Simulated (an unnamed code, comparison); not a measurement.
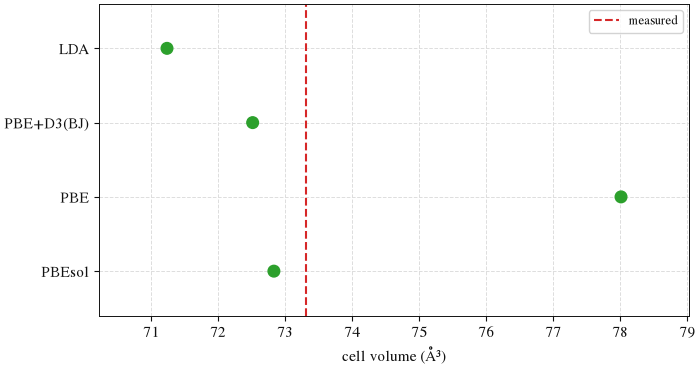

The figure shows the volume of the conventional cell by several levels of theory beside the measured value for PtTe₂ (trigonal 1T), space group P-3m1 (No. 164).

Calculation (unnamed code): density functional and related methods for the ideal system with static nuclei, beside a published experiment.

The measurement: single-crystal X-ray diffraction; small single crystal.

Settings: LDA: 420 eV, k mesh 12×12×8, own relaxed cell; PBE+D3(BJ): 420 eV, k mesh 12×12×8, own relaxed cell; PBE: 420 eV, k mesh 12×12×8, own relaxed cell; PBEsol: 420 eV, k mesh 12×12×8, own relaxed cell.

> What is the measured value?

The measured value is 73.31 Å³.

> Which level comes nearest, and how far is each from the measurement?

Nearest: PBEsol. From nearest to farthest: PBEsol 72.83 (−0.7 %); PBE+D3(BJ) 72.51 (−1.1 %); LDA 71.24 (−2.8 %); PBE 78.01 (+6.4 %) (values in Å³).

> Do the levels err to one side?

The measurement lies within the span of the levels: LDA falls short and PBE overshoots, the usual pattern of over- and underbinding; PBE lacks the dispersion attraction, which the corrected levels supply.

Note: about the measurement: measurement temperature not stated; about the measurement and the calculation: same conventional hexagonal cell with one formula unit; measured at unstated temperature, computed for static nuclei; runs made as convergence tests (coarser mesh, lower cutoff, thinner slab) are left out here.

Notes kept with the whole set of runs made for this paper; some concern runs or levels that aren't shown here:
- The PBE+D3(BJ) cell is sensitive to the k mesh: c moves from 5.133 to 5.100 Å between the 6×6×4 mesh of the earlier, looser relaxation and the final 12×12×8 mesh; a still denser mesh was not tried.
- The PBEsol cell is sensitive to the k mesh: c moves from 5.177 to 5.145 Å between the 6×6×4 mesh of the earlier, looser relaxation and the final 12×12×8 mesh; a still denser mesh was not tried.
- Warning in the output of PBE+D3(BJ), cutoff lowered to 240 eV probe on 6×6×4, PBE+D3(BJ), cutoff lowered to 240 eV prerelax on 6×6×4, PBE+D3(BJ), cutoff lowered to 240 eV relax on 12×12×8, PBE+D3(BJ), cutoff lowered to 240 eV tightm on 12×12×8: Warning: basis.ecutwfc = 240 eV is below the records' recommended 420 eV, and the density's cutoff is lower with it unless basis.ecutrho_ratio is high enough to keep the records' density cutoff: compare with a run at a higher cutoff
- Cells, moduli and phonons were computed without spin-orbit coupling.
- The levels marked 'coarse k mesh' or 'cutoff lowered' are unconverged on purpose, to show what the saving costs.
- The runs used are flagged as follows: the cutoff lies below the one recommended for the datasets (PBE+D3(BJ), cutoff lowered to 240 eV probe on 6×6×4, PBE+D3(BJ), cutoff lowered to 240 eV prerelax on 6×6×4, PBE+D3(BJ), cutoff lowered to 240 eV relax on 12×12×8, PBE+D3(BJ), cutoff lowered to 240 eV tightm on 12×12×8).
- The levels differ in their occupations: smearing of 0.15 eV for PBE+D3(BJ), coarse k mesh, PBE+D3(BJ), cutoff lowered to 240 eV, PBE+D3(BJ), PBEsol; smearing of 0.1 eV for LDA, PBE.
- A check of the database entry that serves as start cell says: about 0.4 % short, ideal inner coordinate. It is no reference to that extent; relaxed levels don't depend on it.

Wall times with 3 atoms in the input, where recorded: PBEsol single point, 1.4 s; PBE+D3(BJ) single point (2 runs), 1.4 to 2.2 s each; PBE+D3(BJ) cell relaxation (7 runs), 13 s to 4.9 min each; PBEsol cell relaxation (3 runs), 8.2 to 36 s each; PBE cell relaxation, 83 s; LDA cell relaxation, 1.7 min. They ran on one thread of various Arm Neoverse and Intel Xeon processors. Launch command of the longest: `dft run input.yaml --threads 1 --pin off --max-ram 2560MiB --backend cpu --events-out ev --progress --plain --runs-dir out`. Each time covers all that its run computed. The hosts were shared, so the times are rough. The unnamed code was a development build.
